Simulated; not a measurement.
**Energy of ZnS along a shift of atoms along one path**

System: ZnS (Cm, 2 atoms in the cell).
Method: DFT PBE, scalar-relativistic, plane waves, PAW, no spin polarisation.

The 5 runs differ only in the geometry, by a shift of atoms along one path in a fixed cell. The shift s is measured from run 3: Zn1 moves along the Cartesian direction (0.00, 0.00, 1.00). The structure derives from an entry of the Crystallography Open Database.

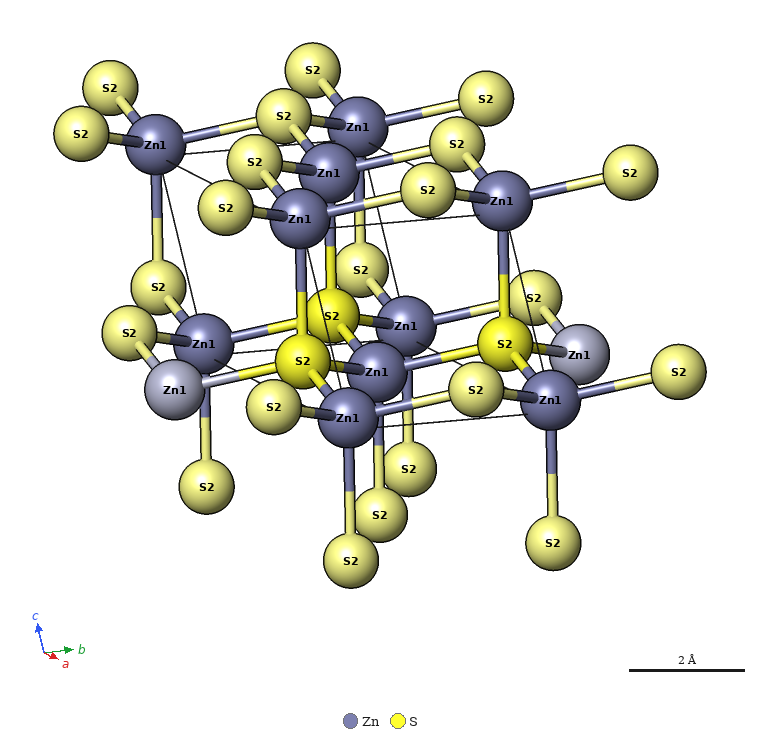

Figure 1. The structure of run 3 (ball-and-stick view of the cell 2 times as large as that of the calculation, set on its symmetry axes, seen slightly off an axis; neighbours outside the cell are drawn fainter; atoms are numbered from 1 in the order of the input).

**Input of run 3**
```yaml
crystal:
  lattice:
    - [0.0, 2.70465, 2.70465]
    - [2.70465, 0.0, 2.70465]
    - [2.70465, 2.70465, 0.0]
  atoms:
    - { symbol: Zn, position: [0.0, 0.0, -0.0588242567] }
    - { symbol: S, position: [0.75, 0.75, 0.75] }
basis:
  ecutwfc: 420
kpoints:
  mp_grid: { grid: [10, 10, 10] }
hamiltonian:
  xc: pbe
scf:
  occupations: { method: gaussian, width: 0.05 }
output:
  forces: true
  stress: true
  eigenvalues: true
```

Command:
```bash
dft run input.yaml --threads 1 --pin off --max-ram 2560MiB --backend cpu --events-out ev --progress --plain --runs-dir out
```

Lattice vectors (Å) and fractional positions of run 3:
```
   0.000000    2.704650    2.704650
   2.704650    0.000000    2.704650
   2.704650    2.704650    0.000000
Zn -0.000000  0.000000 -0.058824
S   0.750000  0.750000  0.750000
```

Run 4 differs from it as follows:
```diff
-    - { symbol: Zn, position: [0.0, 0.0, -0.0588242567] }
+    - { symbol: Zn, position: [0.0415950308, 0.0415950308, -0.1004192874] }
```

**Results, with one run withheld**

```csv
run,shift s of Zn1 (Å),"free energy per atom, from the lowest run given (meV)",pressure (GPa),gap on the mesh (eV),force along the path (eV/Å)
1,−0.4500,483.80,13.25,1.97,3.576
2,−0.2250,156.52,6.45,1.98,2.181
3,0.0000,0.00,3.10,2.01,0.598
4,0.2250,?,?,?,?
5,0.4500,183.20,7.24,2.07,−2.002
```

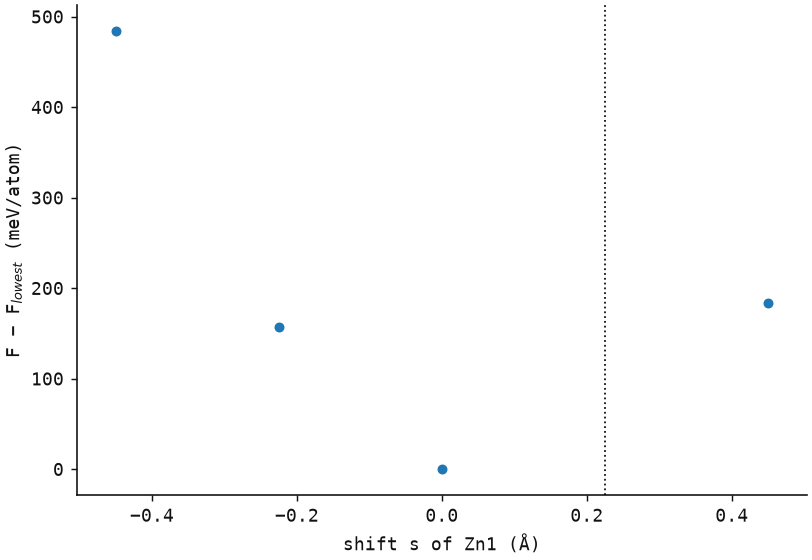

Figure 2. Free energy per atom of the runs given; the dotted line marks run 4.

Fit the runs given and predict run 4.

A quadratic polynomial in the coordinate, fitted to the 4 runs given, misses them by at most 1.17 meV per atom. With x = s + 0.0563, it reads F = 23.124 − 519.2 x + 1650.5 x² (meV per atom). At run 4 it gives 7.68 meV per atom, and the run itself gives 17.53. The slope of the fit gives a force −dF/ds of −0.819 eV/Å along the path (summed over the atoms that move), and the printed forces give −0.871 eV/Å. The fit has its minimum at s = 0.1010 Å. The gap on the mesh goes, without turning, from 1.97 eV in run 1 to 2.07 eV in run 5; run 4 has 2.06 eV. These are gaps of this functional on this mesh, which can miss the band edges; they aren't the measured gap.

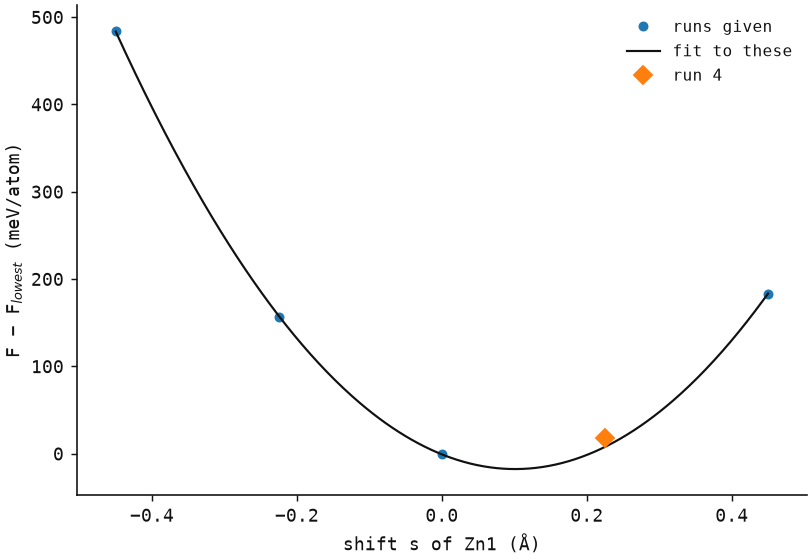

Figure 3. The fit and the withheld run.

**Output, shortened to warnings, some set-up lines, iterations and results (run 4)**
```
Basis set: ecut = 420 eV, 749 PW (Γ), exchange–correlation on 54×54×54 points (8 copies of the dense FFT grid, shifted against one another)
Symmetry: 2 space group operations
k-points: 282 of 1000 (time reversal used)
Initial density: superposition of atomic densities (neutral atoms: chi_scale 0, normalization atom), corrected by the library's trained network
[...]
SCF iter   1: F=—  HF=-4222.545030 eV  |F-HF|=—  |Δ(HF+E_count)|=         —  Δρ=8.18e-4  dr2=3.21e-4  ethr=1.77e-3  ⟨swp⟩=5.7  Hψ=22312  notcnv=0
SCF iter   2: F=—  HF=-4222.545004 eV  |F-HF|=—  |Δ(HF+E_count)|=   2.65e-5  Δρ=5.05e-4  dr2=5.02e-5  ethr=1.78e-6  ⟨swp⟩=2.5  Hψ=8461  notcnv=0
SCF iter   3: F=—  HF=-4222.545051 eV  |F-HF|=—  |Δ(HF+E_count)|=   4.74e-5  Δρ=2.09e-4  dr2=9.51e-6  ethr=2.79e-7  ⟨swp⟩=2.0  Hψ=5782  notcnv=0
SCF iter   4: F=—  HF=-4222.545061 eV  |F-HF|=—  |Δ(HF+E_count)|=   1.04e-5  Δρ=8.89e-5  dr2=1.49e-6  ethr=5.28e-8  ⟨swp⟩=2.0  Hψ=5922  notcnv=0
SCF iter   5: F=—  HF=-4222.545065 eV  |F-HF|=—  |Δ(HF+E_count)|=   3.96e-6  Δρ=2.66e-5  dr2=1.86e-7  ethr=8.26e-9  ⟨swp⟩=2.0  Hψ=6204  notcnv=0
SCF iter   6: F=-4222.545066 eV  HF=-4222.545066 eV  |F-HF|=1.20e-8  |Δ(HF+E_count)|=   3.20e-7  Δρ=5.32e-6  dr2=4.96e-9  ethr=5.56e-10  ⟨swp⟩=5.0  Hψ=17769  notcnv=0
SCF 1 converged in 6 iterations: F = -4222.545066 eV  dr2 = 4.96e-9
SCF converged after 6 iterations
Free energy (F): -4222.545066 eV
Harris-Foulkes:  -4222.545066 eV  (|F-HF|=1.20e-8)
Internal energy: -4222.545066 eV  (E = F + TS)
E sigma→0 (E₀):  -4222.545066 eV
Fermi energy:    6.852600 eV
--- Per-component energies (eV) ---
  E_band       = 3.161731
  E_kinetic    = 238.802304
  E_local      = -2048.233263  (includes V_loc(G=0)·N_el)
  E_nonlocal   = 642.410862
  E_hartree    = 855.790433
  E_xc         = -234.642095
  E_vxc        = -139.852796  (∫ρ·V_xc dr)
  E_paw        = -2428.090193  (= ΣΔE_a)
  E_vpaw       = -401.547444  (= ΣTr[D̂ρ^β])
  E_aug_tail   = -0.000370  (compensation charges beyond the density's cutoff)
  E_ewald      = -1248.582743
  E_smearing   = -0.000000  (= −TS)
  E_closure    = 0.000000  (closes the sum)
  Σ components = -4222.545066   (vs F -4222.545066, Δ=0.00e0)
--- Forces (eV/Å), atoms counted from 1 ---
  atom   1  Zn     0.29652286     0.29652286    -0.87059824
  atom   2  S     -0.29653354    -0.29653354     0.87061231
  max |Σ_I F_I| component: 1.41e-5 eV/Å
--- Stress (GPa, compression-positive) ---
        3.835831      -3.688083       1.408937
       -3.688083       3.835831       1.408937
        1.408937       1.408937       2.898912
  P = ⅓ Tr σ = 3.5235 GPa (35.235 kbar)
```

Timing: 5 timed runs behind this (PBE single point; inputs of 2 atoms) took 5.8 to 6 s of wall time each (median 6 s), on one thread of Intel Xeon 6975P-C (Granite Rapids). The hosts were shared, so the times are rough. The program was a development build.
